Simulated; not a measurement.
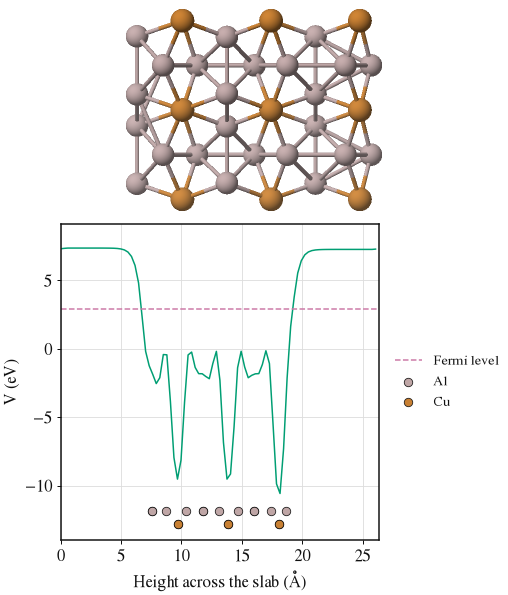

Plane-averaged electrostatic potential energy of an electron across the slab; circles at the bottom mark the heights of the atoms (positions after relaxation). The structure is drawn too. System: a (110) slab cut from Al$_{2}$Cu (I4/mcm), ended by Al planes, 18 atoms in the cell. DFT PBEsol, scalar-relativistic, plane waves, PAW, no spin polarisation, 8×8×1 k mesh, 420 eV cutoff, Gaussian smearing of 0.1 eV.

The work function is 4.35 eV at the right face and 4.45 eV at the left. The vacuum levels differ by 0.10 eV, so the slab carries a dipole along its normal. The outermost atoms are 11.1 Å apart, which leaves 15.3 Å of vacuum in a cell 26.4 Å high.

Run time: the PBEsol relaxation behind this (18 atoms in its input) took 7.7 min of wall time on 2 threads of Arm Neoverse V1, with a peak memory of 1.3 GiB. The host was shared with other jobs. The program was a development build.
